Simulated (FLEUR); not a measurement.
## TiTeSe: 5 runs along one coordinate

System: TiTeSe (P3m1, 3 atoms in the cell).
Method: Kohn-Sham DFT of a periodic cell, LDA, all-electron, no spin polarisation (FLEUR MaX-R8.1 (later development tree)).

The 5 runs differ only in the geometry, by an even scaling of the cell at fixed fractional positions. The structure derives from a Materials Project entry.

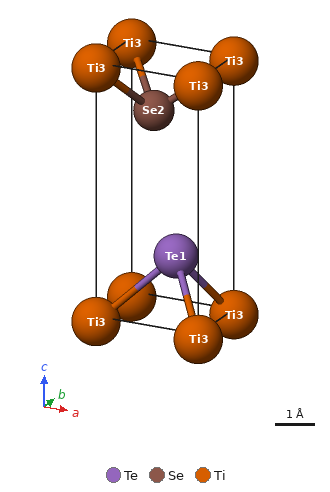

Figure 1. The structure of run 3 (ball-and-stick view of the cell of the calculation, seen slightly off an axis; atoms are numbered from 1 in the order of the input). An atom can appear more than once, as a periodic image.

**Input of run 3**
```
<?xml version="1.0" encoding="UTF-8" standalone="no"?>
<fleurInput fleurInputVersion="0.39">
   <comment>
      TiTeSe                                                                                              
   </comment>
   <calculationSetup>
      <cutoffs Kmax="4.54" Gmax="14.1" GmaxXC="14.1" numbands="0"/>
      <scfLoop itmax="60" minDistance="0.00001" maxIterBroyd="15" imix="Anderson" alpha="0.05" precondParam="0.0" spinf="2.0" sdNocoIR="T"/>
      <coreElectrons ctail="T" frcor="F" kcrel="0" coretail_lmax="0"/>
      <xcFunctional name="vwn" relativisticCorrections="F"/>
      <magnetism jspins="1"/>
      <soc l_soc="F" theta="0.0" phi="0.0" spav="F"/>
      <expertModes spex="0" secvar="F"/>
      <geometryOptimization l_f="F" forcealpha="1.0" forcemix="BFGS" epsdisp="0.00001" epsforce="0.00001"/>
      <ldaU l_linMix="F" mixParam="0.05" spinf="1.0"/>
   </calculationSetup>
   <cell>
      <bzIntegration valenceElectrons="50.0" mode="hist" fermiSmearingEnergy="0.00183747">
         <kPointListSelection listName="default-1"/>
         <!-- k-points included here -->
         <xi:include xmlns:xi="http://www.w3.org/2001/XInclude" href="kpts.xml"> </xi:include>
      </bzIntegration>
      <!-- symmetry operations included here -->
      <xi:include xmlns:xi="http://www.w3.org/2001/XInclude" href="sym.xml"> </xi:include>
      <bulkLattice scale="1.0000000000">
         <bravaisMatrix>
            <row-1>    6.9638824870431586     0.0000000000000000     0.0000000000000000</row-1>
            <row-2>   -3.4819412435215793     6.0308991426720304     0.0000000000000000</row-2>
            <row-3>    0.0000000000000000     0.0000000000000000    12.5378615482851821</row-3>
         </bravaisMatrix>
      </bulkLattice>
   </cell>
   <atomSpecies>
      <species name="Tellurium (Te)" element="Te" atomicNumber="52">
         <mtSphere radius="2.59" gridPoints="879" logIncrement="0.015"/>
         <atomicCutoffs lmax="10" lnonsphr="10"/>
         <electronConfig flipSpins="F">
            <coreConfig>(1s1/2) (2s1/2) (2p1/2) (2p3/2) (3s1/2) (3p1/2) (3p3/2) (4s1/2) (3d3/2) (3d5/2)</coreConfig>
            <valenceConfig>(4p1/2) (4p3/2) (5s1/2) (4d3/2) (4d5/2) (5p1/2) (5p3/2)</valenceConfig>
            <stateOccupation state="(5p1/2)" spinUp="0.666667" spinDown="0.666667"/>
            <stateOccupation state="(5p3/2)" spinUp="1.333333" spinDown="1.333333"/>
         </electronConfig>
         <energyParameters s="5" p="5" d="5" f="4"/>
         <lo type="SCLO" l="1" n="4" eDeriv="0"/>
         <lo type="SCLO" l="1" n="4" eDeriv="1"/>
         <lo type="SCLO" l="2" n="4" eDeriv="0"/>
         <lo type="SCLO" l="2" n="4" eDeriv="1"/>
         <lo type="SCLO" l="0" n="5" eDeriv="2"/>
         <lo type="SCLO" l="3" n="4" eDeriv="2"/>
      </species>
      <species name="Selenium (Se)" element="Se" atomicNumber="34">
         <mtSphere radius="2.16" gridPoints="735" logIncrement="0.017"/>
         <atomicCutoffs lmax="9" lnonsphr="9"/>
         <electronConfig flipSpins="F">
            <coreConfig>(1s1/2) (2s1/2) (2p1/2) (2p3/2) (3s1/2) (3p1/2) (3p3/2)</coreConfig>
            <valenceConfig>(3d3/2) (3d5/2) (4s1/2) (4p1/2) (4p3/2)</valenceConfig>
            <stateOccupation state="(4p1/2)" spinUp="0.666667" spinDown="0.666667"/>
            <stateOccupation state="(4p3/2)" spinUp="1.333333" spinDown="1.333333"/>
         </electronConfig>
         <energyParameters s="4" p="4" d="4" f="4"/>
         <lo type="SCLO" l="2" n="3" eDeriv="0"/>
         <lo type="SCLO" l="0" n="4" eDeriv="2"/>
         <lo type="SCLO" l="1" n="4" eDeriv="2"/>
         <lo type="SCLO" l="3" n="4" eDeriv="2"/>
      </species>
      <species name="Titanium (Ti)" element="Ti" atomicNumber="22">
         <mtSphere radius="2.16" gridPoints="735" logIncrement="0.016"/>
         <atomicCutoffs lmax="9" lnonsphr="9"/>
         <electronConfig flipSpins="F">
            <coreConfig>(1s1/2) (2s1/2) (2p1/2) (2p3/2)</coreConfig>
            <valenceConfig>(3s1/2) (3p1/2) (3p3/2) (4s1/2) (3d3/2) (3d5/2)</valenceConfig>
            <stateOccupation state="(3d3/2)" spinUp="0.400000" spinDown="0.400000"/>
            <stateOccupation state="(3d5/2)" spinUp="0.600000" spinDown="0.600000"/>
         </electronConfig>
         <energyParameters s="4" p="4" d="3" f="4"/>
         <lo type="SCLO" l="0" n="3" eDeriv="0"/>
         <lo type="SCLO" l="1" n="3" eDeriv="0"/>
         <lo type="SCLO" l="1" n="3" eDeriv="1"/>
         <lo type="SCLO" l="2" n="3" eDeriv="2"/>
         <lo type="SCLO" l="3" n="4" eDeriv="2"/>
      </species>
   </atomSpecies>
   <atomGroups>
      <atomGroup species="Tellurium (Te)">
         <relPos label="                   1">-1.000/3.000 1.000/3.000 .2516679400</relPos>
         <force calculate="T" relaxXYZ="TTT"/>
      </atomGroup>
      <atomGroup species="Selenium (Se)">
         <relPos label="                   2">1.000/3.000 -1.000/3.000 -.2303823200</relPos>
         <force calculate="T" relaxXYZ="TTT"/>
      </atomGroup>
      <atomGroup species="Titanium (Ti)">
         <relPos label="                   3">.0000000000 .0000000000 -.0212846100</relPos>
         <force calculate="T" relaxXYZ="TTT"/>
      </atomGroup>
   </atomGroups>
   <output dos="F" band="F" slice="F">
      <checks vchk="F" cdinf="F"/>
      <bandDOS minEnergy="-.5*Htr" maxEnergy="0.5*Htr" sigma="0.015" storeEVData="T"/>
      <vacuumDOS vacdos="F" integ="F" star="F" nstars="0" locx1="0.0" locy1="0.0" locx2="0.0" locy2="0.0" nstm="0" tworkf="0.0"/>
      <unfoldingBand unfoldBand="F" supercellX="1" supercellY="1" supercellZ="1"/>
      <plotting iplot="0" polar="F">
         <plot TwoD="T" vec1="  1.0  0.0  0.0" vec2="  0.0  1.0  0.0" vec3="  0.0  0.0  1.0" zero="  0.0  0.0  0.0" file="plot"/>
      </plotting>
      <chargeDensitySlicing numkpt="0" minEigenval="0.0" maxEigenval="0.0" nnne="0" pallst="F"/>
      <specialOutput eonly="F"/>
      <moessbauerParams electricFieldGradient="T" isomerShift="T" coreHyperfine="T" valenceHyperfine="T"/>
      <magneticCircularDichroism mcd="F" energyLo="-10.0" energyUp="0.0"/>
   </output>
  <!-- We include the file relax.xml here to enable relaxations (see documentation) -->
  <xi:include xmlns:xi="http://www.w3.org/2001/XInclude" href="relax.xml"> <xi:fallback/> </xi:include>
</fleurInput>
```

Command:
```bash
inpgen -f crystal.txt -profile fastHighL; fleur_MPI
```

Run 4 has the same physical settings and fractional positions; its lattice vectors (Å) are:
```
   3.733622    0.000000    0.000000
  -1.866811    3.233411    0.000000
   0.000000    0.000000    6.722060
```

**Results, with one run withheld**

```csv
run,volume per atom (Å³),"free energy per atom, from the lowest run given (meV)"
1,24.449,0.00
2,24.970,4.34
3,26.010,26.58
4,27.050,?
5,27.571,87.18
```

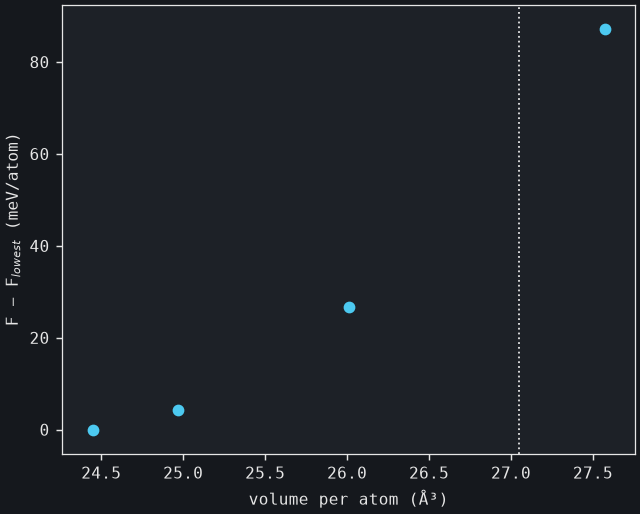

Figure 2. Free energy per atom of the runs given; the dotted line marks run 4.

Estimate the energy of run 4 from the others.

A quadratic polynomial in V^(−2/3) (the Birch–Murnaghan form), fitted to the 4 runs given, misses them by at most 0.03 meV per atom. With x = V^(−2/3) − 0.11481 Å⁻², it reads F = 18.37 − 8308.2 x + 9.2174e+05 x² (meV per atom). At run 4 it gives 63.80 meV per atom, and the run itself gives 63.85. The fit has no minimum inside this range.

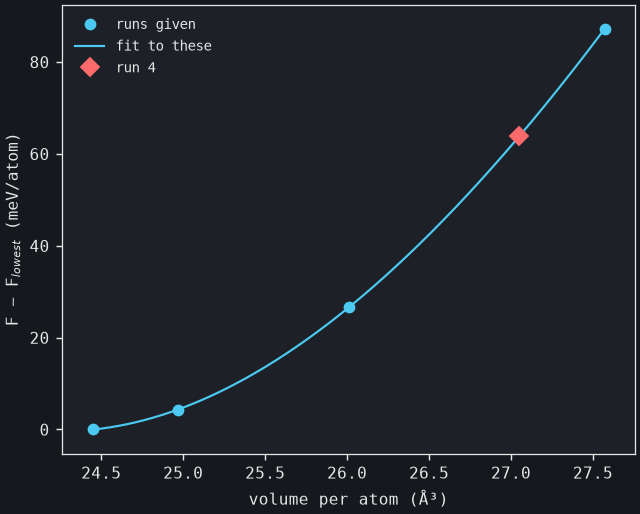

Figure 3. The fit and the withheld run.

**Output (run 4)**
```
Welcome to FLEUR        (www.flapw.de)
      MaX-Release 8.1          (www.max-centre.eu)

 ========== k-point set info ==========
 Selected k-point list: default-1
 k-point list type: mesh
 8 x 8 x 4
 Number of k points: 35

 ------------Calculation Setup---------------------------
 Number of MPI-tasks      :            1
 Number of PE/node        :            1
 Number of OMP-threads    :            1
 Most efficient MPI parallelization for:
           1           5           7          35
 Additional eigenvalue parallelization possible
 Number of basis functions:         1006
 Approximate size of matrices (H+S) per k-point:         0.030 GB
 --------------------------------------------------------

 Iteration:     1   Distance:       6.86295437 me/bohr^3

 Iteration:     2   Distance:       6.34346453 me/bohr^3

 Iteration:     3   Distance:       3.33405669 me/bohr^3

 Iteration:     4   Distance:       2.74425827 me/bohr^3

 Iteration:     5   Distance:       1.69485901 me/bohr^3

 Iteration:     6   Distance:       0.72344065 me/bohr^3

 Iteration:     7   Distance:       0.40010519 me/bohr^3

 Iteration:     8   Distance:       0.29650362 me/bohr^3

 Iteration:     9   Distance:       0.07077641 me/bohr^3

 Iteration:    10   Distance:       0.05047496 me/bohr^3

 Iteration:    11   Distance:       0.01134566 me/bohr^3

 Iteration:    12   Distance:       0.00570981 me/bohr^3

 Iteration:    13   Distance:       0.00231456 me/bohr^3

 Iteration:    14   Distance:       0.00075400 me/bohr^3

 Iteration:    15   Distance:       0.00050475 me/bohr^3

 Iteration:    16   Distance:       0.00046879 me/bohr^3

 Iteration:    17   Distance:       0.00016656 me/bohr^3

 Iteration:    18   Distance:       0.00009263 me/bohr^3

 Iteration:    19   Distance:       0.00003504 me/bohr^3

 Iteration:    20   Distance:       0.00001665 me/bohr^3

 Iteration:    21   Distance:       0.00000601 me/bohr^3

 ********************************************************************
 Run finished successfully
 Stop message:
   all done
 ********************************************************************
```

Cost: 5 timed runs behind this (LDA equation of state; inputs of 3 atoms) needed 9.6 to 14 min of wall time each (median 10 min), on one thread of Arm Neoverse V1. The hosts were shared with other jobs, which can slow a run.
